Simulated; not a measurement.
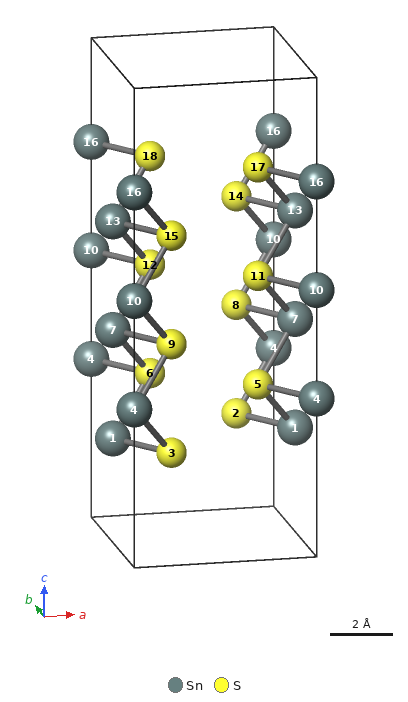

Figure 1. The input geometry (ball-and-stick view of the cell of the calculation, with the vacuum cut short, seen slightly off an axis; atoms are numbered from 1 in the order of the input). An atom can appear more than once, as a periodic image. Near neighbours in the periodic cell (some may lie outside the picture): Sn has 4 S at 2.57 Å; S has 2 Sn at 2.57 Å; Sn has 6 S at 2.57 Å; S has 3 Sn at 2.57 Å.

**Single-point calculation, with input and output: SnS$_{2}$ (part 1 of 2)**

SnS$_{2}$ (slab, 18 atoms in the cell), computed with DFT PBEsol, scalar-relativistic, plane waves, PAW, no spin polarisation.

The structure derives from an entry of the Crystallography Open Database. It belongs to a series of runs on one base structure; here: repeats removed: 1. Figures and captions count atoms from 1; the log counts them from 0 in places.

The input
```yaml
crystal:
  lattice:
    - [6.0589188786, 0.0, 0.0]
    - [0.0, 6.3242618826, 0.0]
    - [0.0, 0.0, 24.1282857508]
  atoms:
    - { symbol: Sn, position: [0.0, 0.5, 0.3108384938] }
    - { symbol: S, position: [0.7567569599, 0.8333333333, 0.3108384938] }
    - { symbol: S, position: [0.2432430401, 0.1666666667, 0.3108384938] }
    - { symbol: Sn, position: [0.0, 0.0, 0.3865030963] }
    - { symbol: S, position: [0.7567569599, 0.3333333333, 0.3865030963] }
    - { symbol: S, position: [0.2432430401, 0.6666666667, 0.3865030963] }
    - { symbol: Sn, position: [0.0, 0.5, 0.4621676988] }
    - { symbol: S, position: [0.7567569599, 0.8333333333, 0.4621676988] }
    - { symbol: S, position: [0.2432430401, 0.1666666667, 0.4621676988] }
    - { symbol: Sn, position: [0.0, 0.0, 0.5378323012] }
    - { symbol: S, position: [0.7567569599, 0.3333333333, 0.5378323012] }
    - { symbol: S, position: [0.2432430401, 0.6666666667, 0.5378323012] }
    - { symbol: Sn, position: [0.0, 0.5, 0.6134969037] }
    - { symbol: S, position: [0.7567569599, 0.8333333333, 0.6134969037] }
    - { symbol: S, position: [0.2432430401, 0.1666666667, 0.6134969037] }
    - { symbol: Sn, position: [0.0, 0.0, 0.6891615062] }
    - { symbol: S, position: [0.7567569599, 0.3333333333, 0.6891615062] }
    - { symbol: S, position: [0.2432430401, 0.6666666667, 0.6891615062] }
basis:
  ecutwfc: 420
kpoints:
  mp_grid: { grid: [5, 4, 1] }
hamiltonian:
  xc: pbesol
scf:
  occupations: { method: gaussian, width: 0.05 }
output:
  forces: true
  stress: true
  eigenvalues: true
  write_density: true
  write_potential: true
  elf: true
  volumetric_format: npy
efield:
  axis: 3
  dipole_correction: true
  ramp_width: 0.04
```

Launch command:
```bash
dft run input.yaml --threads 2 --pin off --max-ram 5120MiB --backend cpu --events-out ev --progress --plain --runs-dir out
```

What the program printed
```
Engine: dft, x86_64-unknown-linux-gnu
Pseudopotentials: kind: paw
Pseudopotential: Sn, paw, valence charge 14, recommended cutoff 420 eV (normal), Sn.paw
Pseudopotential: S, paw, valence charge 6, recommended cutoff 420 eV (normal), S.paw
Functional definition: PBEsol
  exchange = pbesol_x
  correlation = pbesol_c
Crystal: 18 atoms, lattice volume = 924.552 Å³
Basis set: ecut = 420 eV, 18121 PW (Γ), exchange–correlation on 90×90×324 points (8 copies of the dense FFT grid, shifted against one another)
Bands: 96, of which v1, the nominal top of the filled ones, is band 78 counted from 1 (77 counted from 0)
Symmetry: 2 space group operations
k-points: 11 of 20
Non-local potential: Sn, projectors of the file, l = 0: 2, l = 1: 2, l = 2: 2, l = 3: 2
Non-local potential: S, projectors of the file, l = 0: 2, l = 1: 2, l = 2: 2
PAW form: soft (Blöchl's): semilocal exchange-correlation on the pseudo side does not see the compensation charge
PAW frozen core: Sn, regenerated for the run's functional, and the local potential with it (the file was generated under x = pbe(κ = 0.804, μ = 0.2195149727645171), c = pbe(β = 0.06672455060314922))
PAW frozen core: S, regenerated for the run's functional, and the local potential with it (the file was generated under x = pbe(κ = 0.804, μ = 0.2195149727645171), c = pbe(β = 0.06672455060314922))
PAW one-centre angular grid: Sn, 590 points (default); XC on 64 Gauss nodes
PAW one-centre angular grid: S, 110 points (default); XC on 64 Gauss nodes
Initial density: superposition of atomic densities (neutral atoms: chi_scale 0, normalization atom), corrected by the library's trained network
Initial wavefunctions: pseudopotential atomic-orbital guess
Functional: x = pbesol(κ = 0.804, μ = 0.12345679012345678), c = pbesol(β = 0.046)
SCF iter   1: F=—  HF=-46320.878957 eV  |F-HF|=—  |Δ(HF+E_count)|=         —  Δρ=3.45e-3  dr2=1.58e-1  ethr=1.77e-3  p=0.000 e·Å  D=1.42e-13 V/Å  ΔV_dip=-0.00 eV  dr2_dipole=9.52e-12  V_vac-E_F(+/−)=5.48/5.48 eV  ⟨swp⟩=8.0  Hψ=5226  notcnv=0  defer=29
efield: sawtooth ramp at fractional position 0.9800 (placed from the atoms, in the widest stretch of the axis that holds none; the zero of the levels goes with the place), width 0.0400; the density the first Hamiltonian is built on has a dipole p = 0.000 e·Å; the dipole correction subtracts the counter field D = 1.42e-13 V/Å, which shifts the + side's vacuum level by -0.00 eV against the − side's; the planar-averaged density in the ramp window peaks in size at 1.3e-5 e/Å³
preconditioner: auto → Resta (q_TF=auto, 2.028 Å⁻¹)  ε∞=2.1  [insulator: Δε(μ)=0.170 eV  Ē_g=14.864 eV  σ=0.050 eV  W_gap=0.98  n_scr=116 (ndim 8)  ℏωp=15.3 eV  f_vac=0.498  D(μ)=0.16/eV (n_scr^D=0)  ε∞_Penn≈2.1  vacuum switching on, ρ_ref=1.6e-2 e/Å³]
SCF iter   2: F=—  HF=-46320.828546 eV  |F-HF|=—  |Δ(HF+E_count)|=   5.04e-2  Δρ=1.38e-3  dr2=2.67e-2  ethr=1.01e-4  p=-0.000 e·Å  D=-5.47e-7 V/Å  ΔV_dip=0.00 eV  dr2_dipole=2.49e-9  V_vac-E_F(+/−)=5.47/5.47 eV  ⟨swp⟩=2.0  Hψ=1620  notcnv=0  defer=128
preconditioner: auto → LDOS  [insulator: Δε(μ)=0.154 eV  Ē_g=14.868 eV  σ=0.050 eV  W_gap=0.97  n_scr=116 (ndim 8)  ℏωp=15.3 eV  f_vac=0.497  D(μ)=0.37/eV (n_scr^D=2)  ε∞_Penn≈2.1  β→1.0]
SCF iter   3: F=—  HF=-46320.824832 eV  |F-HF|=—  |Δ(HF+E_count)|=   3.71e-3  Δρ=5.54e-4  dr2=5.24e-3  ethr=1.71e-5  p=-0.000 e·Å  D=-5.32e-7 V/Å  ΔV_dip=0.00 eV  dr2_dipole=4.59e-10  V_vac-E_F(+/−)=5.43/5.43 eV  ⟨swp⟩=2.0  Hψ=1794  notcnv=0  defer=128
SCF iter   4: F=—  HF=-46320.824046 eV  |F-HF|=—  |Δ(HF+E_count)|=   7.87e-4  Δρ=1.34e-4  dr2=3.97e-4  ethr=3.36e-6  p=-0.000 e·Å  D=-7.06e-7 V/Å  ΔV_dip=0.00 eV  dr2_dipole=5.70e-11  V_vac-E_F(+/−)=5.43/5.43 eV  ⟨swp⟩=2.9  Hψ=1748  notcnv=0  defer=128
SCF iter   5: F=—  HF=-46320.824069 eV  |F-HF|=—  |Δ(HF+E_count)|=   2.32e-5  Δρ=6.25e-5  dr2=8.58e-5  ethr=2.55e-7  p=-0.000 e·Å  D=-1.31e-6 V/Å  ΔV_dip=0.00 eV  dr2_dipole=9.89e-10  V_vac-E_F(+/−)=5.43/5.43 eV  ⟨swp⟩=2.0  Hψ=1380  notcnv=0  defer=128
SCF iter   6: F=—  HF=-46320.824148 eV  |F-HF|=—  |Δ(HF+E_count)|=   7.94e-5  Δρ=1.54e-5  dr2=3.55e-6  ethr=5.50e-8  p=-0.000 e·Å  D=-8.24e-7 V/Å  ΔV_dip=0.00 eV  dr2_dipole=5.88e-10  V_vac-E_F(+/−)=5.43/5.43 eV  ⟨swp⟩=2.1  Hψ=1406  notcnv=0  defer=128
SCF iter   7: F=—  HF=-46320.824150 eV  |F-HF|=—  |Δ(HF+E_count)|=   2.28e-6  Δρ=6.99e-6  dr2=6.33e-7  ethr=2.28e-9  p=-0.000 e·Å  D=-8.36e-7 V/Å  ΔV_dip=0.00 eV  dr2_dipole=3.83e-10  V_vac-E_F(+/−)=5.43/5.43 eV  ⟨swp⟩=3.2  Hψ=1864  notcnv=0  defer=128
SCF iter   8: F=-46320.824151 eV  HF=-46320.824151 eV  |F-HF|=1.65e-7  |Δ(HF+E_count)|=   7.09e-7  Δρ=2.44e-6  dr2=6.83e-8  ethr=6.41e-11  p=-0.000 e·Å  D=-6.64e-7 V/Å  ΔV_dip=0.00 eV  dr2_dipole=2.25e-10  V_vac-E_F(+/−)=5.43/5.43 eV  ⟨swp⟩=22.6  Hψ=10674  notcnv=0
SCF 1 converged in 8 iterations: F = -46320.824151 eV  dr2 = 6.83e-8
  greatest PAW one-centre occupation: 0.994 electrons in one spin orbital (limit 2), on the Sn atom at site 9 (counted from 0), in its partial waves of l = 2
```

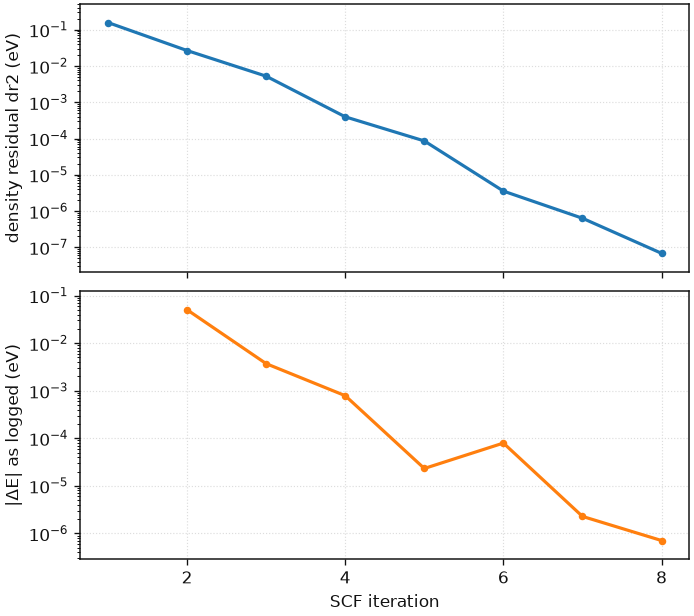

Figure 2. Convergence of the self-consistent field: density residual dr2 and size of the energy change against the SCF iteration. The residual falls at every step.

```
WARN: The output density's exchange-correlation potential varies sharply where the density is thin. Do not read a vacuum level from v_tot or v_xc, or from such a field of the output density. On a cell that repeats whose density bears no net charge and no dipole along the vacuum's axis use v_es (v_loc + v_h of the components); under efield.dipole_correction with no amplitude use v_es + v_field, which holds any external_charges[].barrier, or the levels of the report's work_function block, which leave it out; under a non-zero efield.amplitude the vacuum is tilted and has no level; on a cell that repeats and bears such a dipole with no correction it is tilted too, and efield.dipole_correction with no amplitude gives each side of its ramp a level where efield: is served; in a cell that repeats whose density bears a net charge (total_charge, or a fill off its count) it is curved and has none; of a slab under crystal.periodic whose density bears no net charge use v_es, which has a level on each side, short of where the two are joined; of another it falls or rises all the way out and has none; of a slab beside external_charges read slab_vacuum_level instead, which it has where they leave it neutral. The grid or the basis barely resolves most such structure, and the values can differ between equally converged runs; as a rule a tighter scf.convergence.dr2_threshold does not remove it. Where the density itself ripples (under the LDA too) a higher basis.ecutwfc lessens it. The files hold the spikes' plane waves up to the density's cutoff. Files: v_tot_of_output_density and the like, and their columns of v_z.tsv (output.write_potential); v_xc_of_output_density and the like, and their columns of v_comp_z.tsv (output.write_potential_components). Measured: with its Gaussian average of σ = 0.25 Å subtracted twice, the exchange-correlation potential is over 0.1 eV at 268 of the grid points where the equally averaged density (valence and model cores) is under 1e-3 e/Å³, and 0.249 eV at the most among them, at an averaged density of 8.8e-4 e/Å³. The input density's (outcome.potential() and, of a run that writes arrays, v_tot and v_xc) is over 0.1 eV, so measured, at 360 points of its own thin density, 0.247 eV at the most. See output.write_potential in the manual, Limitations
SCF converged after 8 iterations
Free energy (F): -46320.824151 eV
Harris-Foulkes:  -46320.824151 eV  (|F-HF|=1.65e-7)
Internal energy: -46320.823257 eV  (E = F + TS)
E sigma→0 (E₀):  -46320.823704 eV
Entropy (-TS):   -0.000894 eV (-0.050 meV/atom)
Fermi energy:    -0.057271 eV
Dipole field:    D = 0.000009 V/Å  (p = 0.000045 e·Å, saw-weighted, corrected)
Work function:   Φ+ = 5.4262 eV   Φ− = 5.4264 eV
Levels:          The Fermi level and band energies are counted from a zero that moves with the ramp; work functions are not
--- Per-component energies (eV) ---
  E_band       = -1775.811682
  E_kinetic    = 2387.331420
  E_local      = -79451.563004  (includes V_loc(G=0)·N_el)
  E_nonlocal   = 172.543064
  E_hartree    = 39477.890407
  E_xc         = -3409.384964
  E_vxc        = -1606.420169  (∫ρ·V_xc dr)
  E_paw        = -31429.684913  (= ΣΔE_a)
  E_vpaw       = -2233.457578  (= ΣTr[D̂ρ^β])
  E_aug_tail   = 0.000017  (compensation charges beyond the density's cutoff)
  E_efield     = 0.000000  (sawtooth field / dipole correction)
  E_vefield    = 0.000000  (∫n·V_field dr)
  E_ewald      = 25929.592285
  E_core_change = 2.452430  (= ΣΔE_core)
  E_smearing   = -0.000894  (= −TS)
  E_closure    = -0.000000  (closes the sum)
  Σ components = -46320.824151   (vs F -46320.824151, Δ=0.00e0)
--- Forces (eV/Å), atoms counted from 1 ---
  atom   1  Sn     0.00000000     0.00000000     1.77537369
  atom   2  S      0.56988457    -0.88412323    -0.31799096
  atom   3  S     -0.56988457     0.88412323    -0.31799096
  atom   4  Sn     0.00000000     0.00000000    -0.56458597
  atom   5  S     -0.05493150    -0.07285485    -0.39767041
  atom   6  S      0.05493150     0.07285485    -0.39767041
  atom   7  Sn     0.00000000     0.00000000     0.16268126
  atom   8  S      0.00127886     0.00325968     0.12672870
  atom   9  S     -0.00127886    -0.00325968     0.12672870
  atom  10  Sn     0.00000000     0.00000000    -0.16266413
  atom  11  S      0.00127838     0.00325891    -0.12673773
  atom  12  S     -0.00127838    -0.00325891    -0.12673773
  atom  13  Sn     0.00000000     0.00000000     0.56459965
  atom  14  S     -0.05493260    -0.07285486     0.39766326
  atom  15  S      0.05493260     0.07285486     0.39766326
  atom  16  Sn     0.00000000     0.00000000    -1.77536771
  atom  17  S      0.56988495    -0.88412416     0.31798835
  atom  18  S     -0.56988495     0.88412416     0.31798835
  max |Σ_I F_I| component: 7.87e-7 eV/Å
--- Stress (GPa, compression-positive) ---
       -0.644616       1.082058       0.000000
        1.082058      -1.844309       0.000000
        0.000000       0.000000      -0.643287
  P = ⅓ Tr σ = -1.0441 GPa (-10.441 kbar)
--- Band table (eV; the first three rows and the last of 11) ---
```

Timing: the PBEsol single point behind this (18 atoms in its input) needed 34 s (wall time) on 2 threads of Intel Xeon 6975P-C (Granite Rapids), with a peak memory of 1.7 GiB. The host was shared, and the program was a development build.
